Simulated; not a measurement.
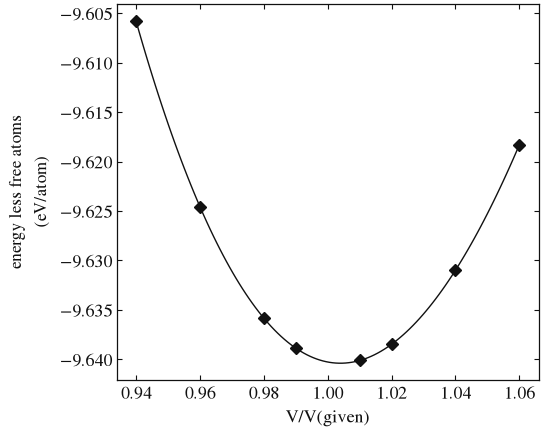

The plot gives the computed energy less free atoms against V/V(given).

Calculation: periodic Kohn-Sham DFT of a crystal at fixed atoms, scaled to the stated factor times the given cell, energy less spherical unpolarised free atoms. Level: PBEsol.

### For which of these solids was it computed?
A. C, R-3m (No. 166), 8.7 Å³/atom
B. Sc, Fm-3m (No. 225), 23.4 Å³/atom
C. NbN, P6_3/mmc (No. 194), 10.6 Å³/atom

A, C: energy less free atoms from −9.6401 eV/atom to −9.6058 eV/atom, V0 8.777 Å³/atom, B0 281 GPa. The others give: NbN, energy less free atoms from −11.0777 eV/atom to −11.0269 eV/atom, V0 10.44 Å³/atom, B0 341 GPa; Sc, energy less free atoms from −4.8742 eV/atom to −4.8541 eV/atom, V0 23.61 Å³/atom, B0 53.8 GPa.

For C, limits of the calculation: small gap, it may come from the mesh; shape and atomic fractions are frozen while scaling, which makes layered, chain and framework solids too stiff.

For NbN, limits of the calculation: shape and atomic fractions are frozen while scaling, which makes layered, chain and framework solids too stiff.

Run times: 22 timed runs behind this took 2.7 to 35 s of wall time each (median 25 s), on one thread of AMD EPYC 9R45 (Zen 5) or Intel Xeon 6975P-C (Granite Rapids). The hosts were shared, so the times are rough. The program was a development build.
